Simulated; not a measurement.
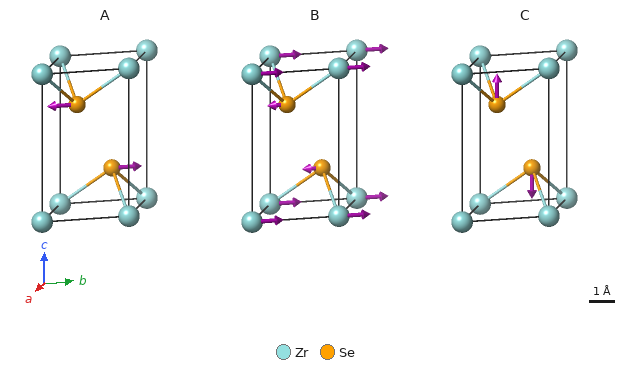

Modes of solid ZrSe$_{2}$, space group P-3m1 (No. 164), at the zone centre (one member of each degenerate set). The purple arrows are the displacements of the atoms (eigenvector over the root of the mass), of arbitrary overall length and sign. Style: ball-and-stick. Shown: the cell of the calculation, slightly off an axis.

Level of theory: DFT PBEsol, scalar-relativistic, plane waves, PAW.

Frequencies are those without the non-analytic (LO–TO) term.

Which are infrared-active and which Raman-active?

Answer. A is E_g, Raman-active by symmetry (144 cm⁻¹). B is E_u, infrared-active by symmetry (107 cm⁻¹). C is A₁g, Raman-active by symmetry (190 cm⁻¹). The crystal has a centre of inversion, so no mode is both.

The PBEsol phonon run behind this took 3.5 min (wall time) on one thread of Arm Neoverse V2, with a peak memory of 1.7 GiB. The host was shared with other jobs. The program was a development build.
